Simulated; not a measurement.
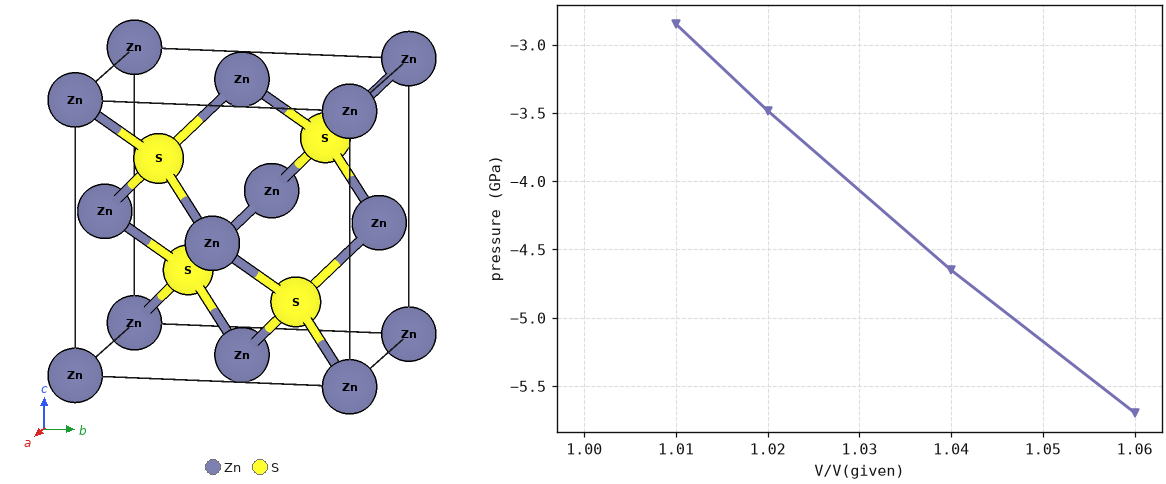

Plotted: pressure against V/V(given) for ZnS, space group F-43m (No. 216). The conventional cell is drawn beside the plot.

Starting cell:
```
CELL_PARAMETERS angstrom
0.00000 2.70465 2.70465
2.70465 0.00000 2.70465
2.70465 2.70465 0.00000
ATOMIC_POSITIONS crystal
Zn 0.00000 0.00000 0.00000
S 0.75000 0.75000 0.75000
```

Method: periodic Kohn-Sham DFT of a crystal at fixed atoms, scaled to the stated factor times the given cell; pressure positive in compression. Level: PBEsol.

- method: frozen-core PAW
- relativity: scalar
- k mesh: 9×9×9
- occupations: Fermi–Dirac
- smearing width: 0.01 eV
- wave cutoff: 420 eV
- PAW set: soft_2

V(given) is 19.78 Å³/atom.

The point at V/V(given) 1.00 is left out of the plot. What does the calculation give there?

```
V/V(given)  pressure (GPa)
      1.00          -2.177
```

Caveats: PAW files made with PBE; the volumes run don't bracket the minimum of the energy, so any equilibrium value is extrapolated.

Cost: 5 timed runs behind this (inputs of 2 atoms) took 2.7 to 23 s of wall time each (median 2.8 s), on one thread of Intel Xeon Platinum 8375C (Ice Lake). The hosts were shared, so the times are rough. The program was a development build.
